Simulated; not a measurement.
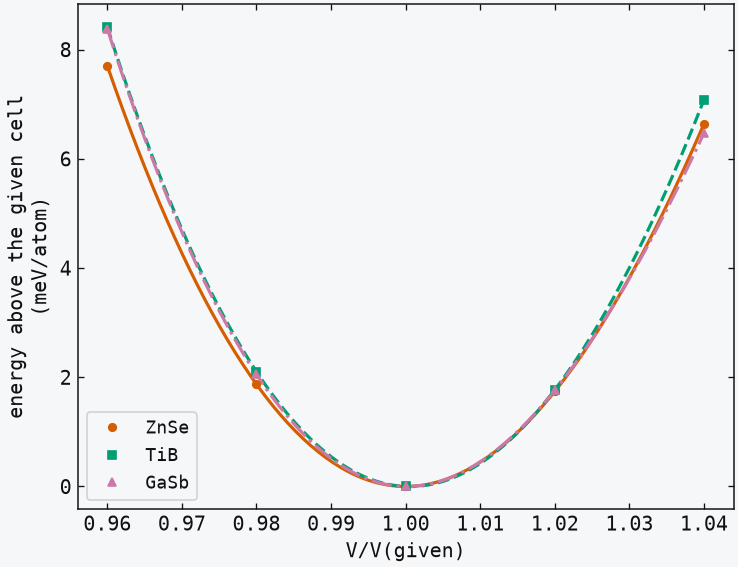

Method: plane-wave density functional theory, PAW datasets, Gaussian smearing 0.05 eV: equation of state, the given zero-pressure cell scaled in volume with shape and atoms relaxed (as far as symmetry leaves them free). Level: revPBE with D4, no spin polarisation.

exact exchange fraction 0; fraction rule fixed; exchange screening 0 1/Å; wave cutoff 420 eV.

**Figure.** Energy above the given cell against V/V(given), with one curve for each compound, for GaSb, TiB and ZnSe (all in space group F-43m (No. 216)).

Settings that differ: ZnSe: k mesh 8×8×8; TiB: k mesh 10×10×10; GaSb: k mesh 6×6×6; V(given) differs: ZnSe 22.47 Å³/atom, TiB 14.80 Å³/atom, GaSb 28.25 Å³/atom.

For ZnSe, the energy above the given cell is 7.70 meV/atom at V/V(given) 0.96 and 6.64 meV/atom at 1.04; the lowest computed point is at V/V(given) 1.00 (0.00 meV/atom), and no other minimum shows. For TiB, the energy above the given cell is 8.41 meV/atom at V/V(given) 0.96 and 7.08 meV/atom at 1.04; the lowest computed point is at V/V(given) 1.00 (0.00 meV/atom). For GaSb, the energy above the given cell is 8.38 meV/atom at V/V(given) 0.96 and 6.47 meV/atom at 1.04; the lowest computed point is at V/V(given) 1.00 (0.00 meV/atom).

Caveats: a gap on the mesh alone may be smaller or close between its points (GaSb); no spin-orbit coupling, which matters for these elements (GaSb).

Timing: 15 of the runs behind this (inputs of 2 atoms) took 0.63 to 0.73 s of wall time each (median 0.7 s), on 4 threads of Arm Neoverse V1 or Arm Neoverse V2. Launch command: `dft run input.yaml --threads 4 --pin off --max-ram 8192MiB --backend cpu --events-out ev --progress --plain --runs-dir out`. The hosts were shared, so the times are rough. The program was a development build.
